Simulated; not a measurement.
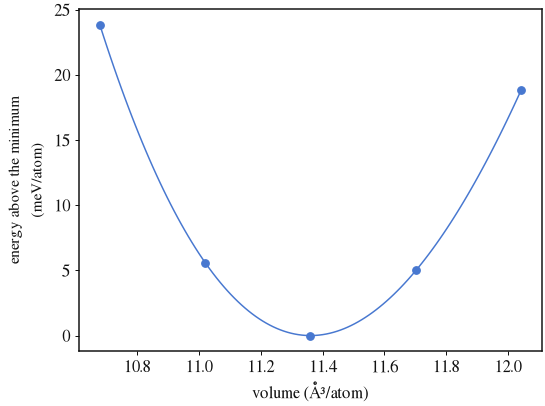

Calculation: third-order Birch-Murnaghan fit to density functional energies at scaled volumes of the given relaxed cell, shape and atoms relaxed at each volume (as far as symmetry leaves them free); energies count from the fitted minimum; plane waves with PAW datasets, Γ-centred k mesh. Level: PBEsol, no spin polarisation.

- wave cutoff: 420 eV
- k mesh: 20×20×20
- occupations: Gaussian
- smearing width: 0.1 eV

Cell as given: a = 2.455 Å, b = 2.455 Å, c = 2.455 Å, α = 107.87°, β = 107.87°, γ = 112.71°; 1 atom.

Figure. Energy above the minimum against volume for Cu, space group I4/mmm (No. 139).

A third-order Birch–Murnaghan fit gives V0 = 11.36 Å³/atom, B0 = 165 GPa and B′ = 4.9. The energy above the minimum is 23.8 meV/atom at volume 10.679 Å³/atom and 18.8 meV/atom at 12.042 Å³/atom; the lowest computed point is at volume 11.360 Å³/atom (0.0 meV/atom), and no other minimum shows among the points. The solid is metallic at every point.

One of the inputs:
```
crystal:
  lattice:
    - [-1.44279332, 1.44279332, 1.37608145]
    - [1.44279332, -1.44279332, 1.37608145]
    - [1.44279332, 1.44279332, -1.37608145]
  atoms:
    - { symbol: Cu, position: [0.0, 0.0, 0.0] }
basis:
  ecutwfc: 420
kpoints:
  mp_grid: { grid: [20, 20, 20] }
hamiltonian:
  xc: pbesol
scf:
  occupations: { method: gaussian, width: 0.1 }
output:
  forces: true
  stress: true
  eigenvalues: true
relax:
  adjacent_minimum: "off"
  f_tol: 0.005
  max_steps: 80
  cell: { stress_tol: 0.05 }
```

Command:
```bash
dft run input.yaml --threads 1 --pin off --max-ram 2560MiB --backend cpu --events-out ev --progress --plain --runs-dir out
```

Wall times, where recorded: PBEsol fixed-volume relaxation (4 runs), 13 to 25 s each on one thread of Arm Neoverse V2; PBEsol cell relaxation, 20 s on one thread of Intel Xeon 6975P-C (Granite Rapids). The times give a sense of scale, and aren't a controlled comparison. The hosts were shared with other jobs. The program was a development build.
